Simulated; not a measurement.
Al3Cu: single-point calculation

Al3Cu (Pmm2, 16 atoms in the cell), computed with DFT r2SCAN, scalar-relativistic, plane waves, PAW, no spin polarisation.

The structure derives from a Materials Project entry. It belongs to a series of runs on one base structure; here: the crystal opened by +1.00 A across the cut. Figures and captions count atoms from 1; the log counts them from 0 in places.

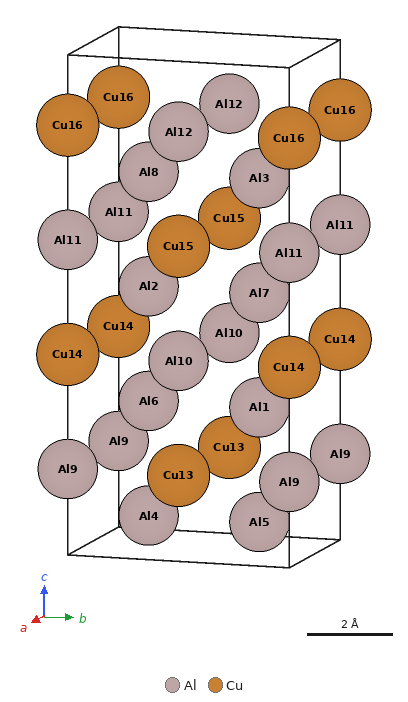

The structure as given in the input (spheres-only view of the cell of the calculation, seen slightly off an axis; atoms are numbered from 1 in the order of the input). An atom can appear more than once, as a periodic image.

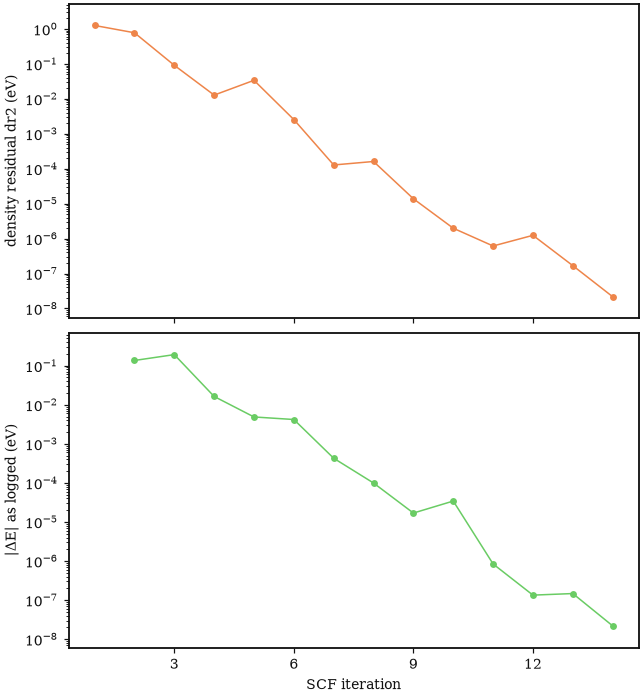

Convergence of the self-consistent field: density residual dr2 and size of the energy change against the SCF iteration. The residual falls unevenly and jumps up by a factor of two or more 2 times on the way down.

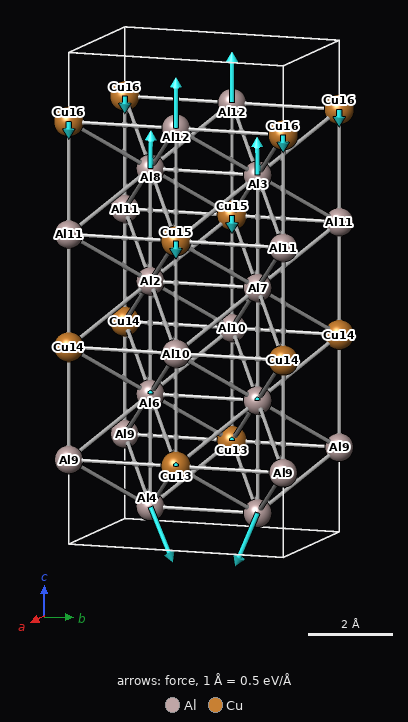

Forces on the atoms as teal arrows (ball-and-stick view of the cell of the calculation, seen slightly off an axis; atoms are numbered from 1 in the order of the input); the smallest are left out. The largest act on Al4, Al5 (0.75 eV/Å); Al12 (0.65 eV/Å); Al3, Al8 (0.49 eV/Å); Cu15 (0.23 eV/Å), among others. The geometry is not a stationary point of this energy.

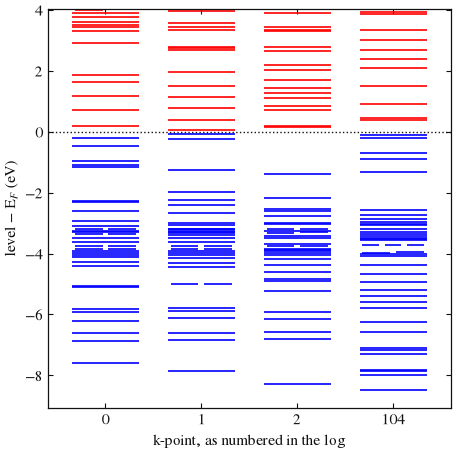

Kohn–Sham levels near the Fermi level (dotted) at the few k-points that the log prints; levels within 0.02 eV of each other stand side by side. The system is metallic on the full mesh.

The input and output of the run follow.

Input file:
```yaml
crystal:
  lattice:
    - [0.0, 0.0, -3.8891206655]
    - [-3.8891206655, 3.8891206655, 0.0]
    - [8.4853481122, 8.4853481122, 0.0]
  atoms:
    - { symbol: Al, position: [0.5, 0.75, 0.2864585382] }
    - { symbol: Al, position: [0.5, 0.25, 0.5156253687] }
    - { symbol: Al, position: [0.5, 0.75, 0.7447921992] }
    - { symbol: Al, position: [0.5, 0.25, 0.0572917076] }
    - { symbol: Al, position: [0.5, 0.75, 0.0572917076] }
    - { symbol: Al, position: [0.5, 0.25, 0.2864585382] }
    - { symbol: Al, position: [0.5, 0.75, 0.5156253687] }
    - { symbol: Al, position: [0.5, 0.25, 0.7447921992] }
    - { symbol: Al, position: [0.0, 0.0, 0.1718751229] }
    - { symbol: Al, position: [0.0, 0.5, 0.4010419534] }
    - { symbol: Al, position: [0.0, 0.0, 0.6302087839] }
    - { symbol: Al, position: [0.0, 0.5, 0.8593756145] }
    - { symbol: Cu, position: [1.0, 0.5, 0.1718751229] }
    - { symbol: Cu, position: [1.0, 0.0, 0.4010419534] }
    - { symbol: Cu, position: [1.0, 0.5, 0.6302087839] }
    - { symbol: Cu, position: [1.0, 0.0, 0.8593756145] }
basis:
  ecutwfc: 500
kpoints:
  mp_grid: { grid: [12, 9, 5] }
hamiltonian:
  xc: r2scan
scf:
  occupations: { method: gaussian, width: 0.15 }
output:
  forces: true
  stress: true
  eigenvalues: true
```

Launched with:
```bash
dft run input.yaml --threads 2 --pin off --max-ram 5120MiB --backend cpu --events-out ev --progress --plain --runs-dir out
```

The program's output:
```
Engine: dft, aarch64-unknown-linux-gnu
Pseudopotentials: kind: paw
Pseudopotential: Al, paw, valence charge 3, recommended cutoff 500 eV (meta_gga), Al.paw
Pseudopotential: Cu, paw, valence charge 19, recommended cutoff 500 eV (meta_gga), Cu.paw
Functional definition: r2SCAN
  parameter k0 = 0.174
  parameter k1 = 0.065
  parameter a1 = 4.9479
  exchange = r2scan_x(k0 = k0, k1 = k1, a1 = a1)
  correlation = r2scan_c
Crystal: 16 atoms, lattice volume = 256.686 Å³
Basis set: ecut = 500 eV, 6469 PW (Γ), exchange–correlation on 120×180×360 points (64 copies of the dense FFT grid, shifted against one another)
Bands: 72, of which v1, the nominal top of the filled ones, is band 56 counted from 1 (55 counted from 0)
Symmetry: 4 space group operations
Space group: Pmm2 (ITA 25), of the structure as read, at distance tolerance 6.4e-5 Å
k-points: 105 of 540 (time reversal used)
Non-local potential: Al, projectors of the file, l = 0: 2, l = 1: 2, l = 2: 1
Non-local potential: Cu, projectors of the file, l = 0: 3, l = 1: 2, l = 2: 3, l = 3: 1
PAW form: soft (Blöchl's): semilocal exchange-correlation on the pseudo side does not see the compensation charge
PAW frozen core: Al, regenerated for the run's functional (the file was generated under x = pbe(κ = 0.804, μ = 0.2195149727645171), c = pbe(β = 0.06672455060314922))
PAW frozen core: Cu, regenerated for the run's functional (the file was generated under x = pbe(κ = 0.804, μ = 0.2195149727645171), c = pbe(β = 0.06672455060314922))
PAW one-centre angular grid: Al, 302 points (default); XC on 160 Gauss nodes
PAW one-centre angular grid: Cu, 590 points (default); XC on 160 Gauss nodes
Initial density: superposition of atomic densities (neutral atoms: chi_scale 0, normalization atom), corrected by the library's trained network
Initial wavefunctions: pseudopotential atomic-orbital guess
Functional: x = r2scan, c = r2scan; τ floored in thin density (d = 2e-4 eV/Å³)
SCF iter   1: F=—  HF=-33009.009700 eV  |F-HF|=—  |Δ(HF+E_count)|=         —  Δρ=2.52e-2  dr2=1.26e0  dr2_τ=5.75e-2  ethr=1.77e-3  ⟨swp⟩=9.0  Hψ=34277  notcnv=0
preconditioner: auto → Kerker (q_TF=auto, 2.376 Å⁻¹)  [metal: Δε(μ)=0.001 eV  Ē_g=6.999 eV  σ=0.150 eV  W_gap=0.00  n_scr=62 (ndim 8)  ℏωp=20.7 eV  f_vac=0.000  D(μ)=5.37/eV (n_scr^D=30)]
SCF iter   2: F=—  HF=-33009.145901 eV  |F-HF|=—  |Δ(HF+E_count)|=   1.36e-1  Δρ=2.33e-2  dr2=7.79e-1  dr2_τ=6.43e-3  ethr=1.12e-3  ⟨swp⟩=2.0  Hψ=13045  notcnv=0  defer=755
SCF iter   3: F=—  HF=-33008.953674 eV  |F-HF|=—  |Δ(HF+E_count)|=   1.92e-1  Δρ=4.17e-3  dr2=9.12e-2  dr2_τ=1.21e-4  ethr=6.95e-4  ⟨swp⟩=2.0  Hψ=10959  notcnv=0  defer=755
SCF iter   4: F=—  HF=-33008.937337 eV  |F-HF|=—  |Δ(HF+E_count)|=   1.63e-2  Δρ=2.84e-3  dr2=1.28e-2  dr2_τ=1.22e-4  ethr=8.14e-5  ⟨swp⟩=2.2  Hψ=12816  notcnv=0  defer=752
SCF iter   5: F=—  HF=-33008.942206 eV  |F-HF|=—  |Δ(HF+E_count)|=   4.87e-3  Δρ=3.91e-3  dr2=3.39e-2  dr2_τ=1.11e-4  ethr=1.14e-5  ⟨swp⟩=2.0  Hψ=12696  notcnv=0  defer=752  recentre
SCF iter   6: F=—  HF=-33008.938020 eV  |F-HF|=—  |Δ(HF+E_count)|=   4.19e-3  Δρ=6.77e-4  dr2=2.55e-3  dr2_τ=1.30e-5  ethr=1.14e-5  ⟨swp⟩=2.0  Hψ=12337  notcnv=0  defer=752
SCF iter   7: F=—  HF=-33008.937593 eV  |F-HF|=—  |Δ(HF+E_count)|=   4.27e-4  Δρ=2.66e-4  dr2=1.28e-4  dr2_τ=4.40e-7  ethr=2.28e-6  ⟨swp⟩=2.6  Hψ=12281  notcnv=0  defer=752
SCF iter   8: F=—  HF=-33008.937692 eV  |F-HF|=—  |Δ(HF+E_count)|=   9.92e-5  Δρ=2.94e-4  dr2=1.61e-4  dr2_τ=6.62e-7  ethr=1.14e-7  ⟨swp⟩=2.0  Hψ=12503  notcnv=0  defer=752
SCF iter   9: F=—  HF=-33008.937675 eV  |F-HF|=—  |Δ(HF+E_count)|=   1.69e-5  Δρ=7.79e-5  dr2=1.38e-5  dr2_τ=7.46e-8  ethr=1.14e-7  ⟨swp⟩=2.0  Hψ=12406  notcnv=0  defer=752
SCF iter  10: F=—  HF=-33008.937641 eV  |F-HF|=—  |Δ(HF+E_count)|=   3.43e-5  Δρ=2.27e-5  dr2=1.98e-6  dr2_τ=5.88e-9  ethr=1.23e-8  ⟨swp⟩=2.0  Hψ=10431  notcnv=0  defer=752
SCF iter  11: F=—  HF=-33008.937642 eV  |F-HF|=—  |Δ(HF+E_count)|=   8.40e-7  Δρ=1.71e-5  dr2=6.14e-7  dr2_τ=2.63e-9  ethr=1.77e-9  ⟨swp⟩=2.0  Hψ=10869  notcnv=0  defer=752
SCF iter  12: F=—  HF=-33008.937642 eV  |F-HF|=—  |Δ(HF+E_count)|=   1.34e-7  Δρ=2.51e-5  dr2=1.24e-6  dr2_τ=5.21e-9  ethr=5.48e-10  ⟨swp⟩=2.0  Hψ=12715  notcnv=0  defer=752
SCF iter  13: F=—  HF=-33008.937642 eV  |F-HF|=—  |Δ(HF+E_count)|=   1.47e-7  Δρ=9.04e-6  dr2=1.68e-7  dr2_τ=1.22e-9  ethr=5.48e-10  ⟨swp⟩=2.0  Hψ=9456  notcnv=0  defer=752
SCF iter  14: F=-33008.937642 eV  HF=-33008.937642 eV  |F-HF|=1.35e-8  |Δ(HF+E_count)|=   2.19e-8  Δρ=2.35e-6  dr2=2.17e-8  dr2_τ=9.37e-11  ethr=8.93e-11  ⟨swp⟩=11.2  Hψ=29853  notcnv=0
SCF 1 converged in 14 iterations: F = -33008.937642 eV  dr2 = 2.17e-8
  greatest PAW one-centre occupation: 1.000 electrons in one spin orbital (limit 2), on the Cu atom at site 15 (counted from 0), in its partial waves of l = 0
SCF converged after 14 iterations
Free energy (F): -33008.937642 eV
Harris-Foulkes:  -33008.937642 eV  (|F-HF|=1.35e-8)
Internal energy: -33008.875346 eV  (E = F + TS)
E sigma→0 (E₀):  -33008.906494 eV
Entropy (-TS):   -0.062295 eV (-3.893 meV/atom)
Fermi energy:    9.161621 eV
--- Per-component energies (eV) ---
  E_band       = -1998.470603
  E_kinetic    = 1470.106336
  E_local      = -25129.321766  (includes V_loc(G=0)·N_el)
  E_nonlocal   = 1692.641665
  E_hartree    = 11393.164356
  E_xc         = -772.239390
  E_vxc        = -869.069340  (∫ρ·V_xc dr)
  E_paw        = -12387.123998  (= ΣΔE_a)
  E_vpaw       = -2000.646178  (= ΣTr[D̂ρ^β])
  E_aug_tail   = 0.000581  (compensation charges beyond the density's cutoff)
  E_vtau       = 51.492333  (kinetic-family band-sum trace: ∫τ·v_τ [+ j·A + Jᵃ·Aᵃ] dr)
  E_ewald      = -9274.177402
  E_core_change = -1.925728  (= ΣΔE_core)
  E_smearing   = -0.062295  (= −TS)
  E_closure    = -0.000000  (closes the sum)
  Σ components = -33008.937642   (vs F -33008.937642, Δ=0.00e0)
--- Forces (eV/Å), atoms counted from 1 ---
  atom   1  Al     0.04079329     0.03269849     0.00000000
  atom   2  Al     0.01038040     0.01317382     0.00000000
  atom   3  Al     0.35246782     0.34166782     0.00000000
  atom   4  Al    -0.69473954    -0.27408284     0.00000000
  atom   5  Al    -0.27408284    -0.69473954     0.00000000
  atom   6  Al     0.03269849     0.04079329     0.00000000
  atom   7  Al     0.01317382     0.01038040     0.00000000
  atom   8  Al     0.34166782     0.35246782     0.00000000
  atom   9  Al    -0.00621336    -0.00621336     0.00000000
  atom  10  Al    -0.00138159    -0.00138159     0.00000000
  atom  11  Al     0.01203600     0.01203600     0.00000000
  atom  12  Al     0.45733870     0.45733870     0.00000000
  atom  13  Cu     0.03730618     0.03730618     0.00000000
  atom  14  Cu     0.00297347     0.00297347     0.00000000
  atom  15  Cu    -0.16451537    -0.16451537     0.00000000
  atom  16  Cu    -0.15988164    -0.15988164     0.00000000
  max |Σ_I F_I| component: 2.17e-5 eV/Å
--- Stress (GPa, compression-positive) ---
       -4.243829       0.505520       0.000000
        0.505520      -4.243829       0.000000
        0.000000       0.000000      -1.981579
  P = ⅓ Tr σ = -3.4897 GPa (-34.897 kbar)
--- Band table (eV; the first three rows and the last of 105) ---
  k-point 0: bands = ["-108.1936", "-108.1194", "-108.0142", "-107.5814", "-64.0101", "-64.0017", "-64.0015", "-63.9352", "-63.9319", "-63.9289", "-63.8446", "-63.8372", "-63.8050", "-63.4440", "-63.3867", "-63.3828", "-2.5556", "-1.5857", "-0.6263", "1.5763", "2.2879", "2.5529", "2.9364", "3.2261", "3.3282", "4.0702", "4.0918", "4.7569", "4.8761", "5.0499", "5.1264", "5.1813", "5.2299", "5.3152", "5.3196", "5.4092", "5.4183", "5.5472", "5.6649", "5.7988", "5.8023", "5.8734", "5.9126", "5.9606", "5.9680", "6.0541", "6.2238", "6.5583", "6.8526", "6.8827", "8.0058", "8.0632", "8.1952", "8.6848", "8.9446", "9.3409", "9.8614", "10.3309", "10.7919", "11.0259", "12.0649", "12.4798", "12.5835", "12.6607", "12.7678", "12.9112", "13.0708", "13.1635", "13.1777", "13.1917", "13.5951", "13.7069"]
  k-point 1: bands = ["-108.1936", "-108.1194", "-108.0142", "-107.5815", "-64.0101", "-64.0017", "-64.0015", "-63.9352", "-63.9319", "-63.9289", "-63.8446", "-63.8372", "-63.8050", "-63.4440", "-63.3867", "-63.3828", "-2.5419", "-1.6606", "-0.4768", "1.2930", "2.3181", "2.5618", "3.0605", "3.2867", "3.3701", "4.1572", "4.1663", "4.7286", "4.8512", "5.0193", "5.1263", "5.1815", "5.2309", "5.3057", "5.3191", "5.4095", "5.4177", "5.5257", "5.6648", "5.7784", "5.8187", "5.8686", "5.9071", "5.9605", "5.9815", "6.0845", "6.1782", "6.4838", "6.7650", "6.9127", "7.1849", "7.9066", "8.9051", "9.0952", "9.2022", "9.5423", "9.9399", "10.2870", "10.6735", "11.1310", "11.8504", "11.9184", "11.9445", "12.4875", "12.5865", "12.7185", "13.1341", "13.2888", "13.3221", "13.4297", "13.9964", "14.0026"]
  k-point 2: bands = ["-108.1936", "-108.1194", "-108.0142", "-107.5815", "-64.0101", "-64.0017", "-64.0015", "-63.9352", "-63.9319", "-63.9289", "-63.8446", "-63.8372", "-63.8050", "-63.4440", "-63.3867", "-63.3828", "-2.5172", "-1.7636", "-0.1977", "0.8797", "2.3505", "2.5774", "3.0064", "3.2260", "3.9329", "4.2659", "4.3189", "4.5528", "4.8006", "4.9686", "5.1263", "5.1818", "5.2326", "5.2841", "5.3183", "5.4100", "5.4167", "5.4627", "5.6647", "5.7463", "5.8437", "5.8609", "5.9002", "5.9605", "5.9752", "6.1466", "6.1754", "6.4011", "6.5463", "6.6175", "6.9679", "7.7668", "9.3158", "9.3525", "9.8579", "9.9896", "10.2676", "10.4326", "10.6026", "10.8703", "11.1950", "11.3473", "11.8118", "11.9395", "12.4793", "12.5010", "12.6038", "13.0721", "13.4824", "13.9829", "14.2736", "14.2770"]
  k-point 104: bands = ["-108.1936", "-108.1194", "-108.0142", "-107.5814", "-64.0101", "-64.0018", "-64.0015", "-63.9352", "-63.9321", "-63.9289", "-63.8446", "-63.8374", "-63.8050", "-63.4440", "-63.3868", "-63.3828", "0.6830", "1.1623", "1.2936", "1.3270", "1.8625", "2.0059", "2.0446", "2.5878", "2.9149", "3.3667", "3.5846", "3.7702", "3.9777", "4.2424", "4.4946", "4.7956", "5.0893", "5.1330", "5.1856", "5.2008", "5.4309", "5.4372", "5.4373", "5.5952", "5.6385", "5.6596", "5.7501", "5.8141", "5.8569", "5.9576", "6.1098", "6.1417", "6.2022", "6.2876", "6.4242", "6.5811", "7.8428", "8.2718", "8.4598", "8.9404", "9.0413", "9.5393", "9.6181", "10.0577", "10.6509", "11.2413", "11.5309", "11.8346", "12.1834", "12.4884", "13.0289", "13.0875", "13.5741", "13.6939", "13.7790", "14.1519"]
```

Key numbers:

```json
{"quantity": "outcome", "value": "converged"}
{"quantity": "space group (tolerance 0.01 Å)", "value": "Pmm2 (25)"}
{"quantity": "electrons treated", "value": "112"}
{"quantity": "free energy", "value": "−33008.9376 eV"}
{"quantity": "Fermi energy", "value": "9.162 eV"}
{"quantity": "gap on the k-point mesh", "value": "none (metallic)"}
{"quantity": "pressure", "value": "−3.49 GPa"}
{"quantity": "largest force (length of the vector)", "value": "0.747 eV/Å"}
{"quantity": "hardware", "value": "2 threads of Arm Neoverse V1, 24 GiB of memory available, shared host"}
{"quantity": "wall time", "value": "4.8 min (CPU time 9.6 min)"}
{"quantity": "peak memory", "value": "2.1 GiB"}
```
